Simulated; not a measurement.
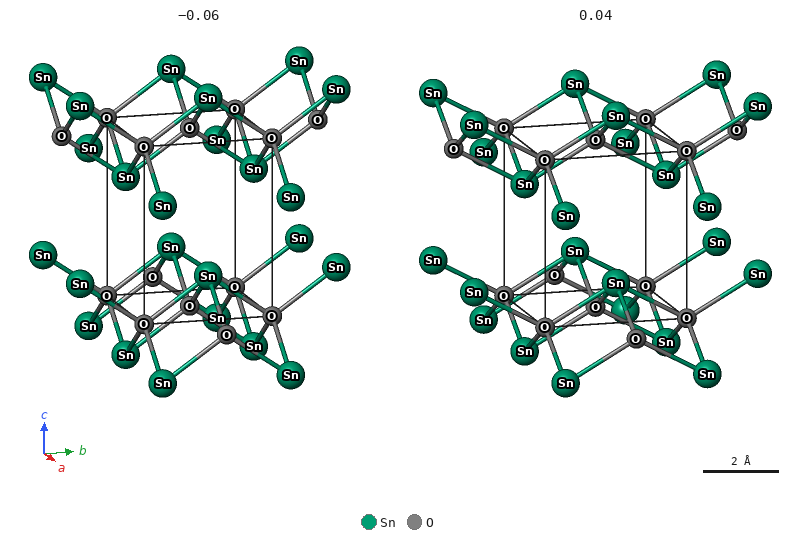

Solid SnO (set up in P4/nmm), under biaxial strain in the a–b plane (c and atoms relaxed), with energies (extrapolated to zero smearing) counted from the relaxed crystal, which is the row at zero. The picture shows the first and the last member. Style: ball-and-stick. Shown: the cell of the calculation, slightly off an axis.

Computed with an electronic-structure code: DFT PBEsol, scalar-relativistic, plane waves, PAW. (plane-wave cutoff 420 eV; k-point mesh 14 × 14 × 12; occupations gaussian; smearing width 0.1 eV; no spin polarisation; force threshold 0.008 eV/Å)

| strain | energy (meV/atom) | a (Å) | c (Å) |
| --- | --- | --- | --- |
| −0.06 | 77.00 | 3.577 | 4.894 |
| −0.04 | ? | ? | ? |
| −0.02 | 7.79 | 3.729 | 4.796 |
| 0.0 | 0.00 | 3.805 | 4.753 |
| 0.02 | 6.98 | 3.881 | 4.681 |
| 0.04 | 27.06 | 3.958 | 4.605 |

Fill in the missing row.

Answer. A parabola through three neighbouring rows (−0.06, −0.02, 0.0) gives, with Lagrange weights, (0.3333)(77.00) + (1.0000)(7.79) + (−0.3333)(0.00) = 33.45 meV/atom. The calculation gives 32.16 meV/atom (a = 3.653 Å, c = 4.847 Å). The estimate is 1.29 meV/atom too high. From the first member to the last: O–Sn 2.171 → 2.262 Å.

The whole series:

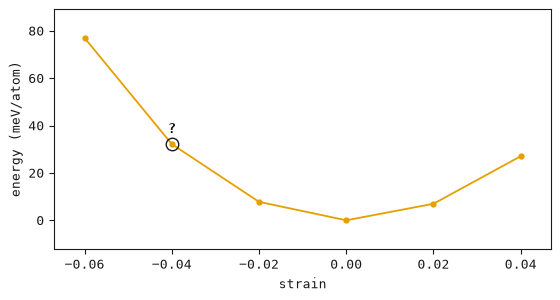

Wall-clock times with 4 atoms in the input, where recorded: PBEsol single point, 21 s; PBEsol cell relaxation (5 runs), 2.4 to 2.8 min each. They ran on one thread of Arm Neoverse V2. Launch command: `dft run input.yaml --threads 1 --pin off --max-ram 2560MiB --backend cpu --events-out ev --progress --plain --runs-dir out`. This isn't a like-for-like benchmark. The hosts were shared with other jobs. The program was a development build.
